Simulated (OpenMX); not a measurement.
**Energy of AlCu along an even scaling of the cell**

System: AlCu (P-1, 10 atoms in the cell).
Method: Kohn-Sham DFT of a periodic cell, LDA, OpenMX 2013 LDA set, no spin polarisation (OpenMX 3.8.5).

The 6 runs differ only in the geometry, by an even scaling of the cell at fixed fractional positions. The structure derives from a Materials Project entry.

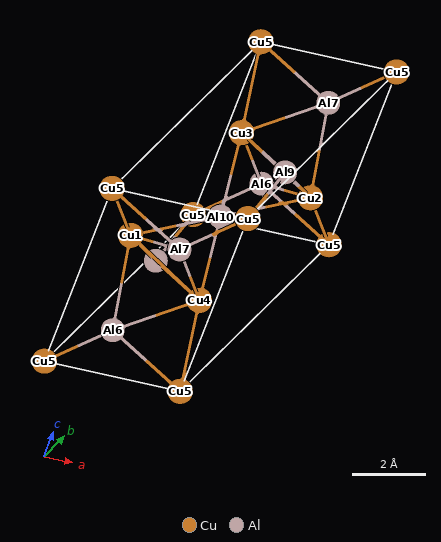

Figure 1. The structure of run 4 (ball-and-stick view of the cell of the calculation, seen at an oblique angle; atoms are numbered from 1 in the order of the input). An atom can appear more than once, as a periodic image.

### Input of run 4
```
System.CurrrentDirectory             ./
System.Name                          AlCu
DATA.PATH                            ./DFT_DATA13
level.of.stdout                      1
level.of.fileout                     0
Species.Number                       2
<Definition.of.Atomic.Species
  Cu  Cu6.0H-s3p2d2          Cu_CA13H
  Al  Al7.0-s2p2d1           Al_CA13
Definition.of.Atomic.Species>

Atoms.Number                         10
Atoms.SpeciesAndCoordinates.Unit     FRAC
<Atoms.SpeciesAndCoordinates
    1  Cu    0.1090464200    0.2274545600    0.5543746400   9.500  9.500
    2  Cu    0.8909535800    0.7725454400    0.4456253600   9.500  9.500
    3  Cu    0.2603027900    0.7584930400    0.7241683700   9.500  9.500
    4  Cu    0.7396972100    0.2415069600    0.2758316300   9.500  9.500
    5  Cu    0.0000000000    0.0000000000    0.0000000000   9.500  9.500
    6  Al    0.3768320900    0.0062290800    0.2394082900   1.500  1.500
    7  Al    0.6231679100    0.9937709200    0.7605917100   1.500  1.500
    8  Al    0.1548502900    0.5395164400    0.1504225900   1.500  1.500
    9  Al    0.8451497100    0.4604835600    0.8495774100   1.500  1.500
   10  Al    0.5000000000    0.5000000000    0.5000000000   1.500  1.500
Atoms.SpeciesAndCoordinates>

Atoms.UnitVectors.Unit               Ang
<Atoms.UnitVectors
     4.0557218394    0.0000000000    0.0000000000
     2.0103045806    5.9866617049    0.0000000000
     2.0213045388    2.0893196188    5.6168710130
Atoms.UnitVectors>

scf.XcType                           LDA
scf.SpinPolarization                 off
scf.ElectronicTemperature            580.226
scf.energycutoff                     500.0
scf.maxIter                          100
scf.EigenvalueSolver                 band
scf.Kgrid                            7 5 5
scf.Mixing.Type                      rmm-diisk
scf.Init.Mixing.Weight               0.05
scf.Min.Mixing.Weight                0.001
scf.Max.Mixing.Weight                0.3
scf.Mixing.History                   25
scf.Mixing.StartPulay                8
scf.criterion                        1.0e-8
scf.stress.tensor                    on
MD.Type                              nomd
Band.dispersion                      on
Band.Nkpath                          7
<Band.kpath
    9   0.000000 -0.500000  0.000000    0.000000  0.000000  0.000000  X G
   13   0.000000  0.000000  0.000000   -0.500000  0.000000  0.000000  G Y
   14  -0.500000 -0.500000  0.000000    0.000000  0.000000  0.000000  L G
    9   0.000000  0.000000  0.000000    0.000000  0.000000 -0.500000  G Z
   10   0.000000 -0.500000 -0.500000    0.000000  0.000000  0.000000  N G
   14   0.000000  0.000000  0.000000   -0.500000  0.000000 -0.500000  G M
   13  -0.500000 -0.500000 -0.500000    0.000000  0.000000  0.000000  R G
Band.kpath>
```

Command:
```bash
openmx AlCu.dat -nt 1 > AlCu.std
```

Lattice vectors (Å) and fractional positions of run 4:
```
   4.055722    0.000000    0.000000
   2.010305    5.986662    0.000000
   2.021305    2.089320    5.616871
Cu  0.109046  0.227455  0.554375
Cu  0.890954  0.772545  0.445625
Cu  0.260303  0.758493  0.724168
Cu  0.739697  0.241507  0.275832
Cu  0.000000  0.000000  0.000000
Al  0.376832  0.006229  0.239408
Al  0.623168  0.993771  0.760592
Al  0.154850  0.539516  0.150423
Al  0.845150  0.460484  0.849577
Al  0.500000  0.500000  0.500000
```

Run 3 has the same physical settings and fractional positions; its lattice vectors (Å) are:
```
   4.028501    0.000000    0.000000
   1.996812    5.946482    0.000000
   2.007738    2.075297    5.579173
```

### Results, with one run withheld

| run | volume per atom (Å³) | free energy per atom, from the lowest run given (meV) |
| --- | --- | --- |
| 1 | 12.820 | 5.42 |
| 2 | 13.092 | 0.00 |
| 3 | 13.365 | ? |
| 4 | 13.638 | 3.50 |
| 5 | 13.911 | 11.40 |
| 6 | 14.183 | 22.72 |

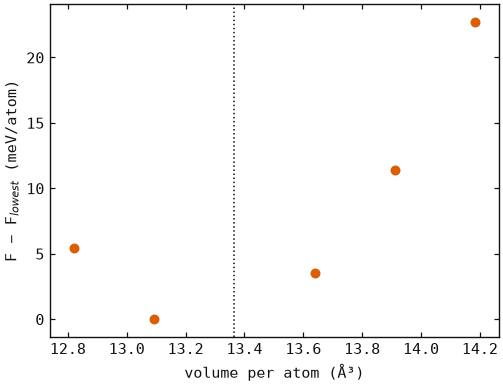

Figure 2. Free energy per atom of the runs given; the dotted line marks run 3.

What should run 3 give?

A cubic polynomial in V^(−2/3) (the Birch–Murnaghan form), fitted to the 5 runs given, misses them by under 0.01 meV per atom. With x = V^(−2/3) − 0.17627 Å⁻², it reads F = 1.1627 − 1749.1 x + 3.7996e+05 x² + 9.0056e+05 x³ (meV per atom). At run 3 it gives −0.46 meV per atom, and the run itself gives −0.49. The fit has its minimum at 13.254 Å³ per atom, where V d²F/dV² gives 132 GPa. Cell shape and fractional positions are held, so this is the stiffness under even scaling; the relaxed bulk modulus wasn't computed.

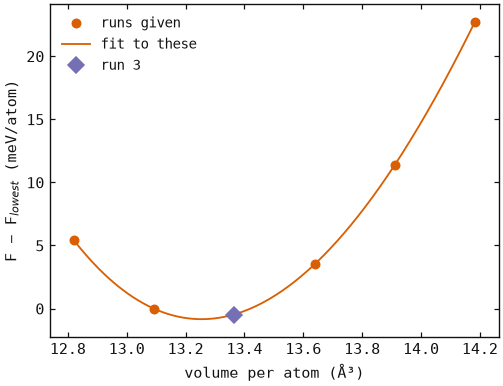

Figure 3. The fit and the withheld run.

### Some lines of the output (run 3)
```
[...]
  Cell_Volume =    901.923936148637 (Bohr^3)
        Total energy (Hartree) at MD = 1
   kloop=0
   kloop=1
   kloop=87
```

Notes: With a small basis of atomic orbitals these values can differ much from converged plane-wave results.

Wall-clock times with 10 atoms in the input: LDA single point (5 runs), 6.1 to 7.3 min each on one thread of Arm Neoverse V2; LDA band structure, 21 min on one thread of Intel Xeon at 2.5 GHz (Skylake/Cascade Lake). Each time covers all that its run computed. The hosts were shared, so the times are rough.
